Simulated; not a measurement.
## Mending a single-point calculation on TaN

System: TaN (I4/mmm, 2 atoms in the cell, total charge +6).
Method of run 1: DFT, PBEsol, plane waves, PAW, no spin polarisation.

The structure derives from an entry of the Crystallography Open Database. Some settings of this run were made unusual or wrong on purpose. Text and figures count atoms from 1; the logs count them from 0 in places.

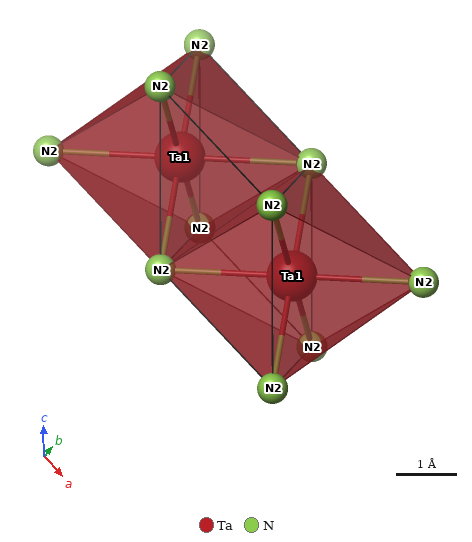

Figure 1. The input geometry (polyhedral view of the reduced cell, seen slightly off an axis; polyhedra are completed across the faces of the cell; atoms are numbered from 1 in the order of the input). An atom can appear more than once, as a periodic image.

Input file, run 1:
```yaml
crystal:
  lattice:
    - [0.0, 2.2534800447, 2.2206623742]
    - [2.2534800447, 0.0, 2.2206623742]
    - [2.2534800447, 2.2534800447, 0.0]
  atoms:
    - { symbol: Ta, position: [0.5, 0.5, 0.5] }
    - { symbol: "N", position: [0.0, 0.0, 0.0] }
basis:
  ecutwfc: 420
kpoints:
  mp_grid: { grid: [24, 24, 24] }
hamiltonian:
  xc: pbesol
scf:
  occupations: { method: gaussian, width: 0.15 }
  max_iter: 50
output:
  forces: true
  eigenvalues: true
  stress: true
total_charge: 6
```

Launched with:
```bash
dft run input.yaml --threads 2 --pin off --max-ram 5120MiB --backend cpu --events-out ev --progress --plain --runs-dir out
```

Hardware: 2 threads of Arm Neoverse V1, 24 GiB of memory available, shared host.

Output, shortened to warnings, some set-up lines, iterations and results (run 1):
```
Basis set: ecut = 420 eV, 443 PW (Γ), exchange–correlation on 48×48×48 points (8 copies of the dense FFT grid, shifted against one another)
Symmetry: 16 space group operations
k-points: 1063 of 13824
Initial density: superposition of atomic densities (neutral atoms scaled as one to the charged cell's electrons: chi_scale 0, normalization atom), corrected by the library's trained network
[...]
SCF iter   1: F=—  HF=-10298.881626 eV  |F-HF|=—  |Δ(HF+E_count)|=         —  Δρ=3.88e-1  dr2=3.76e1  ethr=1.77e-3  ⟨swp⟩=5.0  Hψ=70110  notcnv=0
SCF iter   2: F=—  HF=-10286.618954 eV  |F-HF|=—  |Δ(HF+E_count)|=    1.23e1  Δρ=2.10e-1  dr2=1.07e1  ethr=1.77e-3  ⟨swp⟩=3.5  Hψ=34152  notcnv=0  defer=143
SCF iter   3: F=—  HF=-10281.407347 eV  |F-HF|=—  |Δ(HF+E_count)|=    5.21e0  Δρ=6.73e-2  dr2=1.13e0  ethr=1.77e-3  ⟨swp⟩=5.6  Hψ=34771  notcnv=0  defer=167
SCF iter   4: F=—  HF=-10280.953581 eV  |F-HF|=—  |Δ(HF+E_count)|=   4.54e-1  Δρ=1.81e-2  dr2=6.26e-2  ethr=1.77e-3  ⟨swp⟩=3.8  Hψ=28157  notcnv=0  defer=139
SCF iter   5: F=—  HF=-10280.961782 eV  |F-HF|=—  |Δ(HF+E_count)|=   8.20e-3  Δρ=7.74e-3  dr2=1.61e-2  ethr=5.22e-4  ⟨swp⟩=3.1  Hψ=23277  notcnv=0  defer=133
SCF iter   6: F=—  HF=-10280.954946 eV  |F-HF|=—  |Δ(HF+E_count)|=   6.84e-3  Δρ=2.76e-3  dr2=2.06e-3  ethr=1.34e-4  ⟨swp⟩=2.0  Hψ=13668  notcnv=0  defer=127
SCF iter   7: F=—  HF=-10280.954033 eV  |F-HF|=—  |Δ(HF+E_count)|=   9.14e-4  Δρ=7.04e-4  dr2=1.41e-4  ethr=1.71e-5  ⟨swp⟩=2.1  Hψ=13881  notcnv=0  defer=82
SCF iter   8: F=—  HF=-10280.953968 eV  |F-HF|=—  |Δ(HF+E_count)|=   6.44e-5  Δρ=2.90e-5  dr2=8.91e-8  ethr=1.18e-6  ⟨swp⟩=2.9  Hψ=17637  notcnv=0  defer=49
SCF iter   9: F=—  HF=-10280.953999 eV  |F-HF|=—  |Δ(HF+E_count)|=   3.09e-5  Δρ=6.24e-6  dr2=3.91e-9  ethr=7.43e-10  ⟨swp⟩=6.8  Hψ=77973  notcnv=0
SCF iter  10: F=-10280.953999 eV  HF=-10280.953999 eV  |F-HF|=3.09e-11  |Δ(HF+E_count)|=  6.37e-10  Δρ=8.62e-7  dr2=6.93e-11  ethr=3.26e-11  ⟨swp⟩=2.0  Hψ=33883  notcnv=0
SCF 1 converged in 10 iterations: F = -10280.953999 eV  dr2 = 6.93e-11
SCF converged after 10 iterations
Free energy (F): -10280.953999 eV
Harris-Foulkes:  -10280.953999 eV  (|F-HF|=3.09e-11)
Internal energy: -10280.914902 eV  (E = F + TS)
E sigma→0 (E₀):  -10280.934451 eV
Entropy (-TS):   -0.039097 eV (-19.548 meV/atom)
Fermi energy:    11.838817 eV
--- Per-component energies (eV) ---
  E_band       = -164.519700
  E_kinetic    = 353.822680
  E_local      = -618.181040  (includes V_loc(G=0)·N_el)
  E_nonlocal   = 40.813082
  E_hartree    = 181.894073
  E_xc         = -208.326359
  E_vxc        = -191.367440  (∫ρ·V_xc dr)
  E_paw        = -8375.974802  (= ΣΔE_a)
  E_vpaw       = -113.395358  (= ΣTr[D̂ρ^β])
  E_aug_tail   = 0.000125  (compensation charges beyond the density's cutoff)
  E_ewald      = -1655.204407
  E_core_change = 0.241745  (= ΣΔE_core)
  E_smearing   = -0.039097  (= −TS)
  E_closure    = 0.000000  (closes the sum)
  E_deformation_potential = 160.226057  (in the stress; not in F)
  Σ components = -10280.953999   (vs F -10280.953999, Δ=0.00e0)
--- Forces (eV/Å), atoms counted from 1 ---
  atom   1  Ta     0.00000000     0.00000000     0.00000000
  atom   2  N      0.00000000     0.00000000     0.00000000
  max |Σ_I F_I| component: 4.42e-29 eV/Å
--- Stress (GPa, compression-positive) ---
      316.868413      -0.000000       0.000000
       -0.000000     316.868413       0.000000
        0.000000       0.000000     325.171800
  P = ⅓ Tr σ = 319.6362 GPa (3196.362 kbar)
```

What should be changed in this input?

Answer. The input was spoiled on purpose: a charge that the system can't hold (`total_charge`). So large a charge makes the cell unphysical, and its energy depends on the uniform background. The program still converged; that alone doesn't make its numbers results for the intended system. The cell is charged and computed with a neutralising background, so its energy and pressure depend on the cell and aren't those of a real crystal.

A run of the same system that converges differs from this input as follows (lines with − go, lines with + come):
```diff
-  max_iter: 50
-total_charge: 6
```

Output, shortened to warnings, some set-up lines, iterations and results (run 2):
```
Basis set: ecut = 420 eV, 443 PW (Γ), exchange–correlation on 48×48×48 points (8 copies of the dense FFT grid, shifted against one another)
Symmetry: 16 space group operations
k-points: 1063 of 13824
Initial density: superposition of atomic densities (neutral atoms: chi_scale 0, normalization atom), corrected by the library's trained network
[...]
SCF iter   1: F=—  HF=-10186.949595 eV  |F-HF|=—  |Δ(HF+E_count)|=         —  Δρ=1.31e-2  dr2=4.10e-2  ethr=1.77e-3  ⟨swp⟩=5.1  Hψ=159462  notcnv=0  defer=239
SCF iter   2: F=—  HF=-10186.943587 eV  |F-HF|=—  |Δ(HF+E_count)|=   6.01e-3  Δρ=8.44e-3  dr2=1.85e-2  ethr=2.28e-4  ⟨swp⟩=1.0  Hψ=26575  notcnv=0  defer=239
SCF iter   3: F=—  HF=-10186.939245 eV  |F-HF|=—  |Δ(HF+E_count)|=   4.34e-3  Δρ=8.95e-4  dr2=1.61e-4  ethr=1.03e-4  ⟨swp⟩=2.0  Hψ=18527  notcnv=0  defer=239
SCF iter   4: F=—  HF=-10186.939169 eV  |F-HF|=—  |Δ(HF+E_count)|=   7.54e-5  Δρ=9.46e-5  dr2=2.46e-6  ethr=8.93e-7  ⟨swp⟩=2.1  Hψ=20777  notcnv=0  defer=239
SCF iter   5: F=—  HF=-10186.939168 eV  |F-HF|=—  |Δ(HF+E_count)|=   9.69e-7  Δρ=1.55e-5  dr2=2.73e-8  ethr=1.37e-8  ⟨swp⟩=2.6  Hψ=23970  notcnv=0  defer=239
SCF iter   6: F=-10186.939168 eV  HF=-10186.939168 eV  |F-HF|=3.37e-10  |Δ(HF+E_count)|=  6.77e-10  Δρ=2.41e-6  dr2=2.69e-10  ethr=1.52e-10  ⟨swp⟩=6.0  Hψ=76624  notcnv=0
SCF 1 converged in 6 iterations: F = -10186.939168 eV  dr2 = 2.69e-10
SCF converged after 6 iterations
Free energy (F): -10186.939168 eV
Harris-Foulkes:  -10186.939168 eV  (|F-HF|=3.37e-10)
Internal energy: -10186.928402 eV  (E = F + TS)
E sigma→0 (E₀):  -10186.933785 eV
Entropy (-TS):   -0.010767 eV (-5.383 meV/atom)
Fermi energy:    20.181245 eV
--- Per-component energies (eV) ---
  E_band       = -68.578368
  E_kinetic    = 496.162508
  E_local      = -624.795665  (includes V_loc(G=0)·N_el)
  E_nonlocal   = 61.899965
  E_hartree    = 206.209461
  E_xc         = -276.700854
  E_vxc        = -280.132455  (∫ρ·V_xc dr)
  E_paw        = -8394.741346  (= ΣΔE_a)
  E_vpaw       = -134.131774  (= ΣTr[D̂ρ^β])
  E_aug_tail   = 0.000192  (compensation charges beyond the density's cutoff)
  E_ewald      = -1655.204407
  E_core_change = 0.241745  (= ΣΔE_core)
  E_smearing   = -0.010767  (= −TS)
  E_closure    = 0.000000  (closes the sum)
  Σ components = -10186.939168   (vs F -10186.939168, Δ=0.00e0)
--- Forces (eV/Å), atoms counted from 1 ---
  atom   1  Ta     0.00000000    -0.00000000    -0.00000000
  atom   2  N      0.00000000     0.00000000     0.00000000
  max |Σ_I F_I| component: 4.42e-29 eV/Å
--- Stress (GPa, compression-positive) ---
      -24.363273       0.000000      -0.000000
        0.000000     -24.363273      -0.000000
       -0.000000      -0.000000     -17.974077
  P = ⅓ Tr σ = -22.2335 GPa (-222.335 kbar)
```

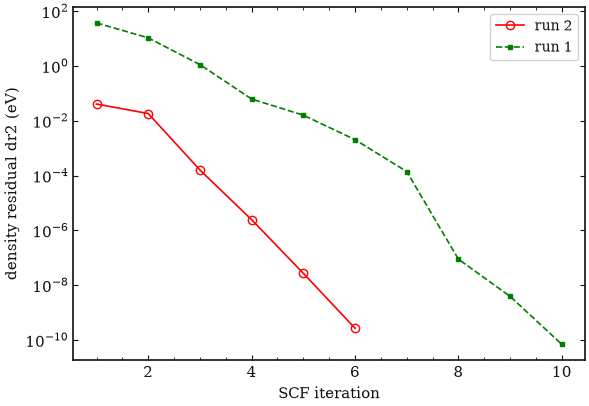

Figure 2. Convergence of the two runs: density residual dr2 against the SCF iteration. Run 2 takes 6 iterations in all, and run 1 takes 10.

The two runs side by side:

| quantity | run 1 | run 2 |
| --- | --- | --- |
| outcome | converged | converged |
| free energy per atom (eV) | −5140.4770 | −5093.4696 |
| energy per atom, smearing taken to zero (eV) | −5140.4672 | −5093.4669 |
| gap on the mesh (eV) | 0.00 | 0.00 |
| pressure (GPa) | 319.64 | −22.23 |
| largest force (eV/Å) | 0.000 | 0.000 |
| SCF iterations | 10 | 6 |
| irreducible k-points | 1063 | 1063 |
| plane waves at Γ | 443 | 443 |
| wall time (shared host) | 12 s | 11 s |

The total energies belong to different systems, so their difference says nothing on which is more stable or more accurate. The pressure goes from 319.64 to −22.23 GPa. A charged cell is computed with a uniform neutralising background, so its energy and pressure depend on the cell and aren't those of a real crystal. The SCF takes 6 iterations against 10.

Notes on run 2: Spin–orbit coupling is left out, which matters for Ta. The cell is under a tension of 22 GPa at this level, so it is not at its volume of zero pressure.
